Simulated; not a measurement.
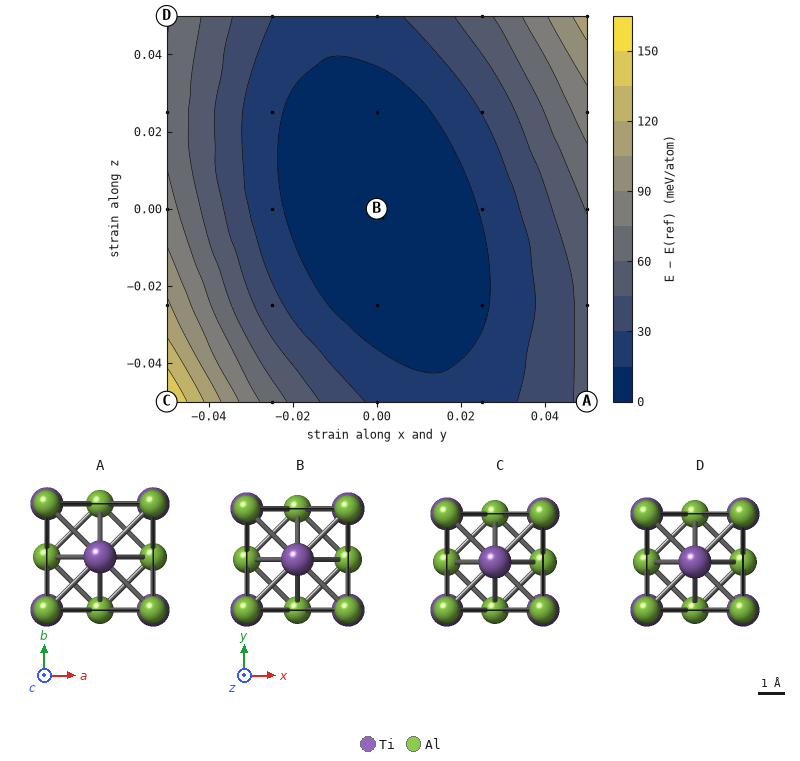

Energy scan for crystalline Ti3Al5 (P4/mmm), in which the cell is strained equally along x and y and separately along z, with the atoms kept at their fractional coordinates. x, y and z are the Cartesian axes of the input. The map is interpolated between the computed points (dots). The lettered frames are marked on it. A ball-and-stick model of the cell of the calculation, seen along the c axis.

Level of theory: DFT r2SCAN, scalar-relativistic, plane waves, PAW. Set-up: plane-wave cutoff 500 eV; k-point mesh 10 × 10 × 6; occupations gaussian; smearing width 0.15 eV; no spin polarisation. Energies (free energies at the smearing named) are counted from the relaxed crystal.

> What does the map show?

In pairs of (strain along x and y; strain along z): the lowest computed point lies at (0.000, 0.000) (0.0 meV/atom), the highest at (−0.050, −0.050) (152.3 meV/atom). The valley is tilted: raising the in-plane strain is made harder by raising the strain along z. Over the ranges scanned the energy rises more along the first axis, the in-plane strain. The pressure runs from −12.9 GPa at (0.050, 0.050) to 24.5 GPa at (−0.050, −0.050). The frames lie at A (0.050, −0.050): 48.3 meV/atom, B (0.000, 0.000): 0.0 meV/atom, C (−0.050, −0.050): 152.3 meV/atom, D (−0.050, 0.050): 76.4 meV/atom.

Timing: 25 of the runs behind this (r2SCAN single point; inputs of 8 atoms) needed 9.7 to 30 s of wall time each (median 11 s), on 2 threads of AMD EPYC 7R43 (Zen 3) or Intel Xeon 6975P-C (Granite Rapids). Launch command: `dft run input.yaml --threads 2 --pin off --max-ram 5120MiB --backend cpu --events-out ev --progress --plain --runs-dir out`. The hosts were shared with other jobs. The program was a development build.
